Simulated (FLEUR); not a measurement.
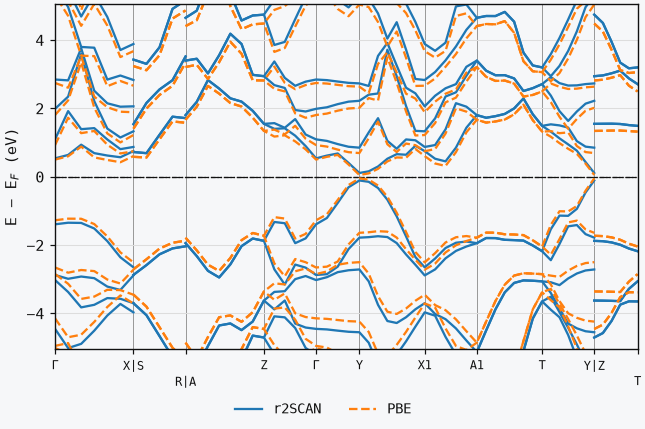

Band structures of P, space group Cmce (No. 64), 4 atoms in the primitive cell (a = 5.71 Å, b = 5.71 Å, c = 4.54 Å, α = 90.00°, β = 90.00°, γ = 146.44°), by two methods on the same cell. Each is counted from its own Fermi level.

Q: How do the methods compare?

A: r2SCAN gives a gap of 0.22 eV along the path and PBE gives a gap of 0.10 eV along the path. Over the top 3 filled bands the two differ by 0.18 eV on average.

Settings. r2SCAN: all-electron, no spin polarisation, no spin-orbit coupling, 8×8×6 k mesh, Fermi-Dirac smearing of 0.05 eV (FLEUR). PBE: all-electron, no spin polarisation, no spin-orbit coupling, 8×8×6 k mesh, Fermi-Dirac smearing of 0.05 eV (FLEUR MaX-R8.1 (later development tree)).

In reduced coordinates of the cell that was run, X is (0.273, 0.273, 0), S is (0, 0.5, 0), R is (0, 0.5, 0.5), A is (0.273, 0.273, 0.5), Z is (0, 0, 0.5), Y is (−0.5, 0.5, 0), X1 is (−0.273, 0.727, 0), A1 is (−0.273, 0.727, 0.5) and T is (−0.5, 0.5, 0.5). LDA, GGA and most meta-GGA functionals understate gaps. r2SCAN: the meta-GGA is that of a development version, with a GGA for the radial functions and cores and without core tails.

Wall times with 4 atoms in the input: PBE band structure, 2.2 min on one thread of Arm Neoverse V2; r2SCAN band structure, 20 min on one thread of Arm Neoverse V1. Launch command of the longer: `inpgen -f crystal.txt -profile fastHighL; fleur_MPI; fleur_MPI (bands)`. Each time covers all that its run computed. The hosts were shared with other jobs, which can slow a run.
